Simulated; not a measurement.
Consider Zn17HgO18 (cell with a defect).

The calculation's input:

```
crystal:
  lattice:
    - [-1.0e-10, -5.680065669, -5.2931776513]
    - [-4.9190811645, 2.8400328345, -5.2931776513]
    - [4.9190811645, 2.8400328344, -5.2931776513]
  atoms:
    - { symbol: Hg, position: [0.388688156, 0.0553548227, 0.0553548227] }
    - { symbol: Zn, position: [0.0553548227, 0.388688156, 0.0553548227] }
    - { symbol: Zn, position: [0.388688156, 0.7220214894, 0.388688156] }
    - { symbol: Zn, position: [0.388688156, 0.388688156, 0.7220214894] }
    - { symbol: Zn, position: [0.0553548227, 0.0553548227, 0.388688156] }
    - { symbol: Zn, position: [0.7220214894, 0.7220214894, 0.0553548227] }
    - { symbol: Zn, position: [0.7220214894, 0.388688156, 0.388688156] }
    - { symbol: Zn, position: [0.0553548227, 0.7220214894, 0.7220214894] }
    - { symbol: Zn, position: [0.7220214894, 0.0553548227, 0.7220214894] }
    - { symbol: Zn, position: [0.4442437116, 0.4442437116, 0.1109103782] }
    - { symbol: Zn, position: [0.1109103782, 0.7775770449, 0.1109103782] }
    - { symbol: Zn, position: [0.4442437116, 0.1109103782, 0.4442437116] }
    - { symbol: Zn, position: [0.4442437116, 0.7775770449, 0.7775770449] }
    - { symbol: Zn, position: [0.1109103782, 0.4442437116, 0.4442437116] }
    - { symbol: Zn, position: [0.7775770449, 0.1109103782, 0.1109103782] }
    - { symbol: Zn, position: [0.7775770449, 0.7775770449, 0.4442437116] }
    - { symbol: Zn, position: [0.1109103782, 0.1109103782, 0.7775770449] }
    - { symbol: Zn, position: [0.7775770449, 0.4442437116, 0.7775770449] }
    - { symbol: O, position: [0.2623196218, 0.9289862884, 0.9289862884] }
    - { symbol: O, position: [0.9289862884, 0.2623196218, 0.9289862884] }
    - { symbol: O, position: [0.2623196218, 0.5956529551, 0.2623196218] }
    - { symbol: O, position: [0.2623196218, 0.2623196218, 0.5956529551] }
    - { symbol: O, position: [0.9289862884, 0.9289862884, 0.2623196218] }
    - { symbol: O, position: [0.5956529551, 0.5956529551, 0.9289862884] }
    - { symbol: O, position: [0.5956529551, 0.2623196218, 0.2623196218] }
    - { symbol: O, position: [0.9289862884, 0.5956529551, 0.5956529551] }
    - { symbol: O, position: [0.5956529551, 0.9289862884, 0.5956529551] }
    - { symbol: O, position: [0.3178751773, 0.3178751773, 0.984541844] }
    - { symbol: O, position: [0.984541844, 0.6512085106, 0.984541844] }
    - { symbol: O, position: [0.3178751773, 0.984541844, 0.3178751773] }
    - { symbol: O, position: [0.3178751773, 0.6512085106, 0.6512085106] }
    - { symbol: O, position: [0.984541844, 0.3178751773, 0.3178751773] }
    - { symbol: O, position: [0.6512085106, 0.984541844, 0.984541844] }
    - { symbol: O, position: [0.6512085106, 0.6512085106, 0.3178751773] }
    - { symbol: O, position: [0.984541844, 0.984541844, 0.6512085106] }
    - { symbol: O, position: [0.6512085106, 0.3178751773, 0.6512085106] }
  host:
    lattice:
      - [3.279387443, 0.0, 0.0]
      - [-1.6396937215, 2.8400328345, 0.0]
      - [0.0, 0.0, 5.2931776513]
    atoms:
      - { symbol: Zn, position: [0.6666666667, 0.3333333333, 0.5006021986] }
      - { symbol: Zn, position: [0.3333333333, 0.6666666667, 0.0006021986] }
      - { symbol: O, position: [0.6666666667, 0.3333333333, 0.8797078014] }
      - { symbol: O, position: [0.3333333333, 0.6666666667, 0.3797078014] }
basis:
  ecutwfc: 420
  xc_grid: 2
kpoints:
  mp_grid: { grid: [2, 2, 2], shift: [0.5, 0.5, 0.5] }
hamiltonian:
  xc: pbe
scf:
  occupations: { method: gaussian, width: 0.02 }
output:
  forces: true
  stress: false
  eigenvalues: true
  charged_corrections: { defect_position: [0.38868816, 0.05535482, 0.05535482] }
  write_density: true
  write_potential: true
  elf: true
  volumetric_format: npy
relax:
  adjacent_minimum: "off"
  f_tol: 0.03
  max_steps: 40
```

Launched as:

```sh
dft run input.yaml --threads 8 --pin off --max-ram 16384MiB --backend cpu --events-out ev --progress --plain --runs-dir out
```

The fields are those of the relaxed geometry.

Computed with DFT PBE, scalar-relativistic, plane waves, PAW.

> What will maps of the valence pseudo-density and electron localisation function show?

Zn–O (1.99 Å): ρ is about 0.57 e/Å³ halfway; the ELF peaks at about 0.85 in the valence shell of O, 0.6 Å from its nucleus, and is about 0.25 at the midpoint (no localised pair shows between them).
Hg–O (2.24 Å): the density is about 0.56 e/Å³ at the midpoint; the ELF peaks at about 0.80 in the valence shell of O, 0.6 Å from its nucleus, and drops to about 0.15 between the two atoms: no localised pair shows between them.
Zn–O (2.01 Å): ρ is about 0.6 e/Å³ halfway; the ELF peaks at about 0.85 in the valence shell of O, 0.6 Å from its nucleus, and is about 0.25 at the midpoint (no shared electron pair shows on this line).

> Metal or insulator at this level of theory?

It is gapped, with a Kohn–Sham gap of 1.7 eV at the computed k-points (the band edges may lie off the mesh, which would make the gap smaller).

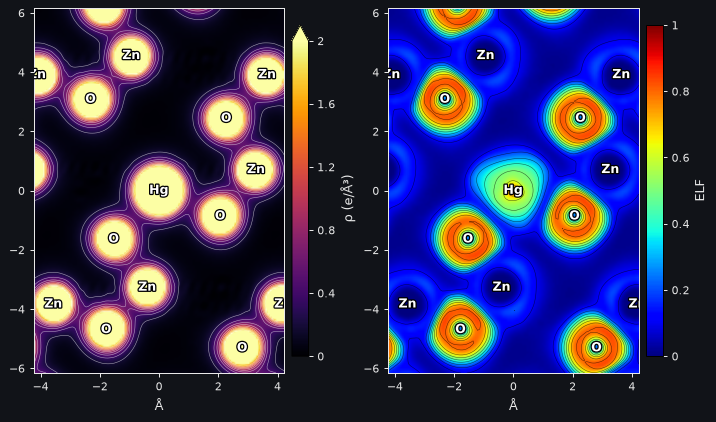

Computed valence pseudo-density and electron localisation function on the (101̄) plane of the calculation cell, in this order. 

Core electrons are frozen (PAW), and the valence fields are smoothed inside the atomic spheres.

Time and hardware: the PBE relaxation behind this (36 atoms in its input) took 35 s on 8 threads of Arm Neoverse V1, with a peak memory of 1.3 GiB. The machine was shared with other jobs. The program was a development build.
